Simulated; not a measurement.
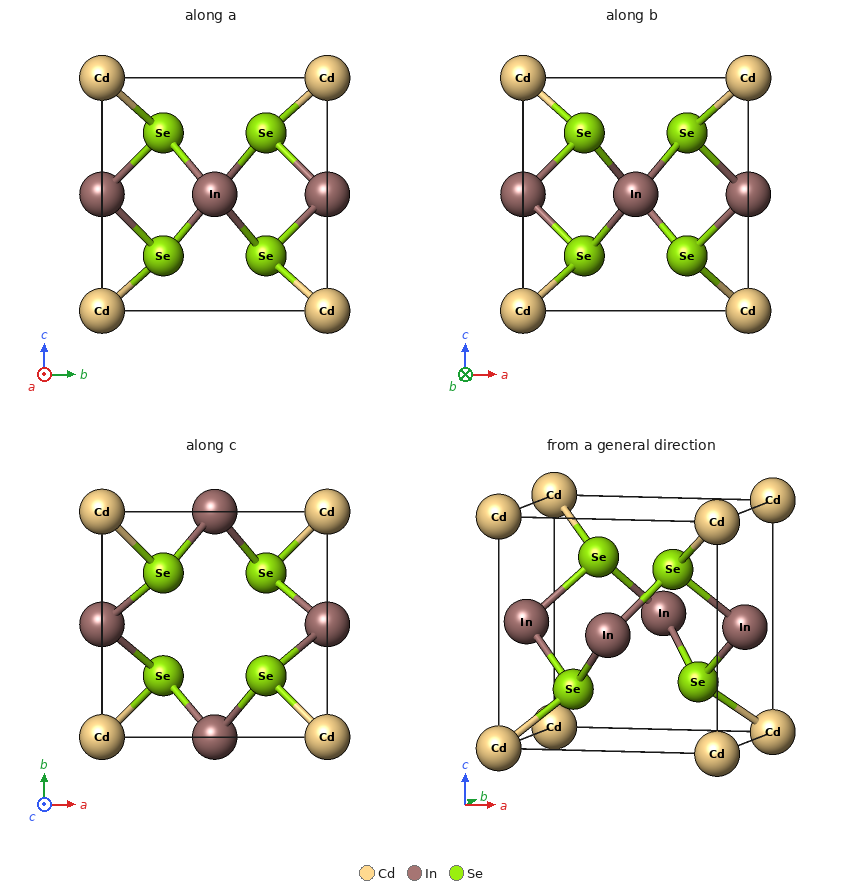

Shown here is a ball-and-stick view of the crystal, taken along the a axis, along the b axis, along the c axis and from a general direction. The parallelepiped is the conventional unit cell.

Cell dimensions are a = 5.835 Å, b = 5.835 Å, c = 6.030 Å, α = 90.00°, β = 90.00°, γ = 90.00°.

Connected in the drawing: Cd–Se up to 3.35 Å, In–Se up to 3.29 Å (cut-off distances).

**Count the atoms and give the formula.**

CdIn2Se4. The cell holds 1 Cd, 2 In, 4 Se, counting shared atoms by their share.

**What space-group symmetry does the structure have?**

P-42m (No. 111), with Cd on 1a, In on 2f and Se on 4n.

**How many neighbours does Se have, and of what kind?**

Two In and one Cd in a trigonal pyramidal arrangement (about 2.6 Å to In, 2.7 Å to Cd).

**What kind of network do the bonds form?**

The bonds build a three-dimensional framework.

The cell started as a structure listed in the Materials Project. Earlier steps of the study, as a rule a relaxation of our own, may have changed the cell and positions, so they can lie some per cent off the listed ones. It went into a calculation with the program.

Cost: the run behind this (7 atoms in its input) needed 84 s of wall time on 4 threads of Arm Neoverse V1, with a peak memory of 2.4 GiB. Command: `dft run input.yaml --threads 4 --pin off --max-ram 5529MiB --backend cpu --events-out ev --progress --plain --runs-dir out`. The host was shared, and the program was a development build.
